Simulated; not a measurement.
Band-structure calculation, with input and output: EuMg2Bi2 (part 2 of 2)

Continued. System: EuMg2Bi2 (P-3m1, 5 atoms in the cell). Method: DFT PBE, spin-orbit coupling, plane waves, PAW; cutoff 420 eV, 8×8×4 k-mesh, Gaussian smearing of 0.05 eV. The structure derives from an entry of the Crystallography Open Database.

Geometry of the input (Å; fractional positions):
```
4.8365  0.0000  0.0000
-2.4183  4.1885  0.0000
0.0000  0.0000  7.8215
Eu 0.0000  0.0000  0.0000
Mg 0.6667  0.3333  0.6295
Mg 0.3333  0.6667  0.3705
Bi 0.6667  0.3333  0.2457
Bi 0.3333  0.6667  0.7543
```

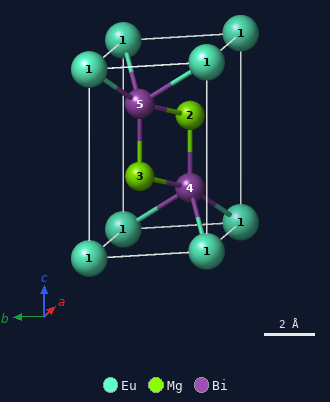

*The structure (ball-and-stick view of the cell of the calculation, seen at an oblique angle; atoms are numbered from 1 in the order of the input). An atom can appear more than once, as a periodic image.*

The program's output, continued
```
  k-point 1: bands = ["-68.2588", "-68.2584", "-68.2581", "-68.2577", "-35.2066", "-35.2058", "-35.2039", "-35.2032", "-34.9201", "-34.9190", "-34.9174", "-34.9168", "-34.9165", "-34.9162", "-34.9140", "-34.9138", "-32.9692", "-29.8763", "-15.3880", "-15.3869", "-15.3853", "-15.3839", "-15.3831", "-15.3829", "-15.3819", "-15.3814", "-13.9940", "-13.2934", "-12.4214", "-12.4184", "-12.4130", "-12.4111", "-12.4071", "-12.4057", "-12.4046", "-12.4026", "-12.3961", "-12.3944", "-12.3928", "-12.3920", "-10.6672", "-9.5770", "-8.9957", "-8.4438", "-2.6067", "-2.6008", "-2.1183", "-2.1031", "4.1393", "4.1989", "6.0143", "6.0184", "6.4414", "6.4687", "7.2487", "7.3856", "7.4133", "7.4409", "7.8413", "8.0489", "8.2613", "8.2901", "8.3571", "8.3887", "8.5452", "8.6277", "8.7110", "8.9570", "8.9642", "9.5382", "9.6762", "10.0184", "10.0276", "10.5443", "10.5774", "10.6353", "10.8436", "11.2271", "11.2878", "11.4871", "11.5537", "12.1068", "12.1428", "12.1635", "12.1742", "12.3171", "12.3858", "12.9372", "12.9547", "12.9928", "13.0754", "13.2099", "13.2362", "13.4324", "13.4479", "13.6724", "13.8761", "14.1268", "14.1943", "14.3191", "14.6020", "14.8179", "15.1384", "15.2651", "15.3322", "15.6095", "15.7434", "15.9041", "16.8121", "16.8619", "17.2564", "17.4138", "17.4221", "17.6666", "18.9308", "19.2445", "19.5841", "19.5845", "19.9319", "20.0245"]
  k-point 2: bands = ["-68.2588", "-68.2584", "-68.2581", "-68.2577", "-35.2066", "-35.2058", "-35.2039", "-35.2032", "-34.9201", "-34.9190", "-34.9174", "-34.9168", "-34.9166", "-34.9162", "-34.9140", "-34.9138", "-32.9692", "-29.8763", "-15.3881", "-15.3868", "-15.3854", "-15.3838", "-15.3835", "-15.3828", "-15.3820", "-15.3810", "-13.9940", "-13.2934", "-12.4207", "-12.4176", "-12.4134", "-12.4119", "-12.4073", "-12.4054", "-12.4054", "-12.4017", "-12.3962", "-12.3945", "-12.3926", "-12.3923", "-10.6672", "-9.5771", "-8.9961", "-8.4438", "-2.3865", "-2.3727", "-2.3696", "-2.3613", "4.7502", "4.7608", "5.2779", "5.3729", "6.7765", "6.7847", "6.7891", "6.8259", "7.4221", "7.5972", "7.6946", "7.9567", "8.0524", "8.2574", "8.3557", "8.3674", "8.5469", "8.5901", "8.6082", "8.8590", "9.0217", "9.7819", "9.8267", "9.9377", "9.9605", "10.4622", "10.4965", "11.3824", "11.7375", "11.8275", "11.8727", "12.1089", "12.1521", "12.1584", "12.2931", "12.3058", "12.4048", "12.5703", "12.6957", "12.7663", "12.8538", "12.9482", "12.9862", "12.9873", "13.0540", "13.0837", "13.0990", "13.2617", "13.3766", "13.3997", "13.4189", "13.5982", "14.1867", "14.3942", "14.6865", "14.7528", "14.9029", "14.9310", "15.9789", "16.2225", "17.4952", "17.6733", "18.0252", "18.3463", "18.4076", "18.8419", "19.1370", "19.2192", "19.4734", "19.5457", "19.5679", "19.8586"]
  k-point 34: bands = ["-68.2586", "-68.2586", "-68.2579", "-68.2579", "-35.2055", "-35.2051", "-35.2047", "-35.2043", "-34.9195", "-34.9192", "-34.9182", "-34.9178", "-34.9154", "-34.9152", "-34.9144", "-34.9143", "-32.9681", "-29.8746", "-15.3865", "-15.3859", "-15.3840", "-15.3832", "-15.3822", "-15.3816", "-15.3808", "-15.3799", "-14.0091", "-13.2982", "-12.4205", "-12.4199", "-12.4190", "-12.4122", "-12.4060", "-12.4047", "-12.3953", "-12.3930", "-12.3919", "-12.3911", "-12.3908", "-12.3855", "-10.7211", "-9.6019", "-8.9662", "-8.5226", "-2.0045", "-1.9974", "-1.9241", "-1.9190", "4.0353", "4.0916", "4.3514", "4.4072", "5.1723", "5.2285", "5.8317", "5.9503", "6.5713", "6.6373", "6.9600", "7.0367", "8.0615", "8.1530", "8.2492", "8.3359", "8.4230", "8.5148", "8.6022", "9.4928", "9.7810", "9.7929", "9.9929", "10.8165", "10.9769", "11.0359", "11.3839", "11.4813", "11.7088", "11.8105", "11.9798", "12.0381", "12.3773", "12.4051", "12.5984", "12.7696", "12.9156", "12.9491", "12.9692", "13.0429", "13.1736", "13.2376", "13.2978", "13.4162", "13.4993", "13.7535", "14.0084", "14.3763", "14.4424", "14.7556", "14.9211", "15.3929", "15.4778", "15.8311", "15.9603", "16.3624", "16.9918", "17.1740", "17.2309", "17.4105", "18.5106", "18.6879", "19.0095", "19.1021", "19.2542", "19.3581", "19.3902", "19.5221", "19.5673", "19.6502", "19.6939", "19.7785"]
--- Löwdin populations: 5 sites ---
  site symbol       q [e]
     0     Eu     16.8756
     1     Mg      8.7122
     2     Mg      8.7122
     3     Bi     16.1608
     4     Bi     16.1608
  spilling = 0.005649 (of n_electrons = 67.000000)
--- Occupation matrices: 1 shell (Löwdin-built; ε = 2.00e-2, provisional) ---
  Eu0 f_4F: site group D3d (-3m)
  Eu0 f_4F spinor Tr n = 6.9354  λ = 0.000 0.002 0.002 0.002 0.004 0.004 0.005 0.971 0.980 0.984 0.994 0.995 0.995 0.996  [7× z3 0.14 E1/2u(0.71) | 7× y(3x2-y2) 0.14 E1/2u(0.71)]
  Tr n, λ and their labels are of the run-group-symmetrised matrices; stabiliser: 12 of 24 elements of G0×{1,Θ} (closed), max defect 5.1e-15 at τ = 4.2e-3
```

File populations.tsv
```
# site	symbol	l	j	q
# orbitals = lowdin
# n_electrons = 67.000000
# spilling = 0.005649
# projection_atom_Eu: [Kr 4d10] 4f7 5s2 5p6 5d0 6s2
0	Eu	0_5S	0.5	1.978780
0	Eu	0_6S	0.5	0.445688
0	Eu	1_5P	0.5	1.996675
0	Eu	1_5P	1.5	3.990763
0	Eu	2_5D	1.5	0.644311
0	Eu	2_5D	2.5	0.883892
0	Eu	3_4F	2.5	3.280164
0	Eu	3_4F	3.5	3.655284
1	Mg	0_2S	0.5	1.996396
1	Mg	0_3S	0.5	0.715857
1	Mg	1_2P	0.5	1.999966
1	Mg	1_2P	1.5	3.999935
2	Mg	0_2S	0.5	1.996396
2	Mg	0_3S	0.5	0.715857
2	Mg	1_2P	0.5	1.999966
2	Mg	1_2P	1.5	3.999935
3	Bi	0_6S	0.5	1.754479
3	Bi	1_6P	0.5	1.589523
3	Bi	1_6P	1.5	2.824422
3	Bi	2_5D	1.5	3.997711
3	Bi	2_5D	2.5	5.994692
4	Bi	0_6S	0.5	1.754479
4	Bi	1_6P	0.5	1.589523
4	Bi	1_6P	1.5	2.824422
4	Bi	2_5D	1.5	3.997711
4	Bi	2_5D	2.5	5.994692
```

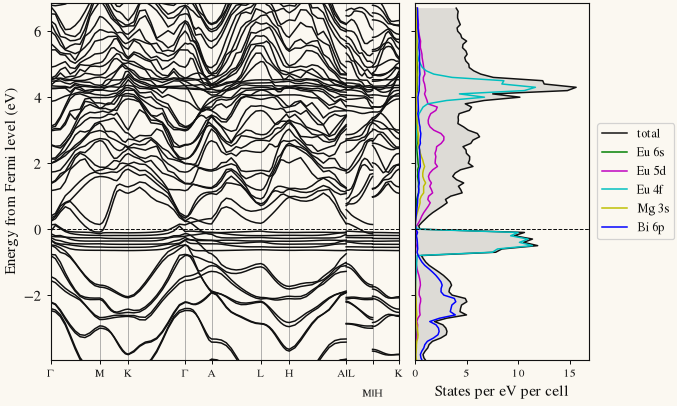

*Band structure along Γ–M–K–Γ–A–L–H–A|L–M|H–K and density of states (projected on Löwdin-orthogonalised atomic shells), with energies from the Fermi level.*

Bands cross the Fermi level: a metal at this level of theory.

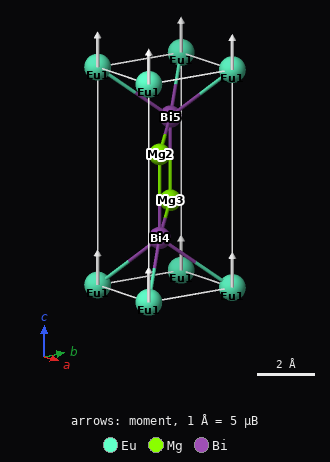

*Magnetic moments of the sites as white arrows (ball-and-stick view of the cell of the calculation, seen slightly off an axis; atoms are numbered from 1 in the order of the input); small moments hardly show.*

Site moments: Eu1 (6.44 μB). They are counted near the atoms and needn't add up to the moment of the cell.

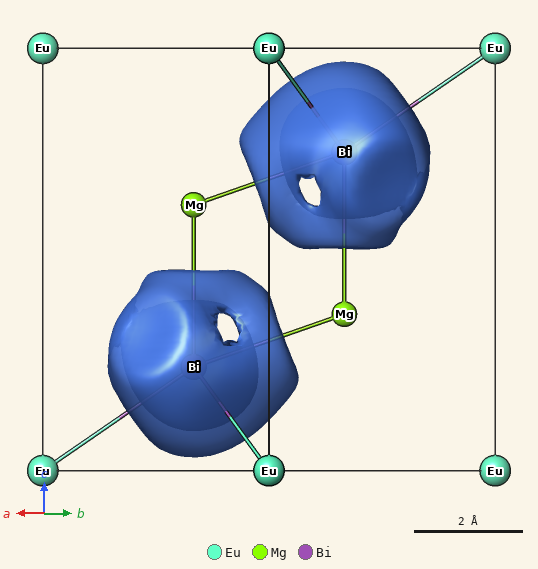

*Isosurface of the ELF at 0.5 (blue), seen along [110]. Core shells and regions of very low density are left out. Sticks mark near contacts. The outline is the calculation cell.*

Values along the shortest contacts: Mg–Bi (2.96 Å): the ELF is about 0.65 at the midpoint; no localised pair between them. Eu–Bi (3.39 Å): the ELF peaks at about 0.55 in the valence shell of Bi, 1.4 Å from its nucleus, and drops to about 0.10 between the two atoms; no localised pair between them. In a PAW calculation such maps are meaningful between the atoms, not at the nuclei.

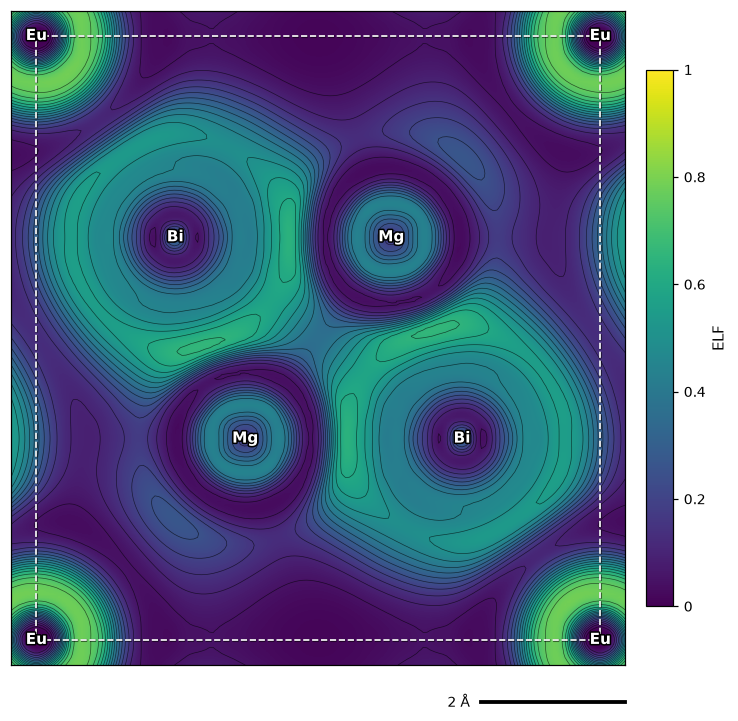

*Electron localisation function on the (110) plane of the calculation cell.*

Mg–Bi (2.96 Å): the ELF is about 0.65 at the midpoint; no localised pair between them. Eu–Bi (3.39 Å): the ELF peaks at about 0.55 in the valence shell of Bi, 1.4 Å from its nucleus, and drops to about 0.10 between the two atoms (no localised pair between them). Mg–Bi (3.00 Å): the ELF is about 0.60 at the midpoint (no localised pair between them). The strong features right at Eu lie inside the PAW spheres (semicore, d or f shells) and say nothing about bonding.

The run behind this (5 atoms in its input, 3 SCF iterations) needed 7.5 min (wall time) on 4 threads of Arm Neoverse V1, with a peak memory of 2.8 GiB. Command: `dft run input.yaml --threads 4 --pin off --max-ram 7168MiB --backend cpu --events-out ev --progress --plain --runs-dir out`. The host was shared with other jobs. The program was a development build.
